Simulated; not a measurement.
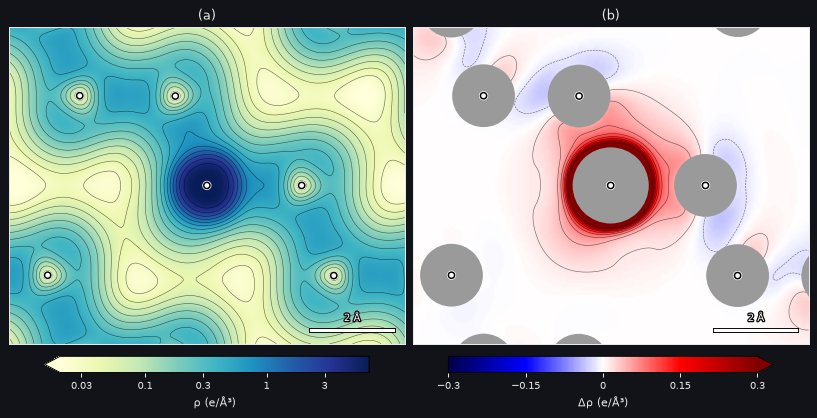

A point defect in Si, in a 54-site supercell (relaxed): (a) valence pseudo-density and (b) its difference from the perfect crystal, on a plane through the defect site (centre) and two of its neighbours; periodic copies of the defect may show near the edges. Circles mark nuclei; grey discs cover the cores in (b).

Host space group Fd-3m; k mesh 1×1×1 (Γ alone, too coarse to place levels well against the band edges), Gaussian smearing of 0.05 eV; spin-polarised. The defect started at one place with small seeded moments; other sites and spin states weren't tried.

Method: DFT PBE, scalar-relativistic, plane waves, PAW.

> Which defect is it: Re on a silicon site, a silicon vacancy or interstitial Li?

Re on a silicon site: the site holds an atom whose density differs from that of its host twins. Counted by group (filled d shells left out), the cell holds 3 valence electrons more than the perfect one, and no moment. The electron count is odd, yet no moment remains: both spins share partly filled bands (by smearing, or filled at some k-points only), which isn't shown to be the ground state.

Cost: 3 timed runs behind this (inputs of 54 atoms) took 6 s to 7.9 min of wall time each, on 4 threads of Arm Neoverse N1. Launch command: `dft run input.yaml --threads 4 --pin off --max-ram 10240MiB --backend cpu --events-out ev --progress --plain --runs-dir out`. The machines were shared, and the program was a development build.
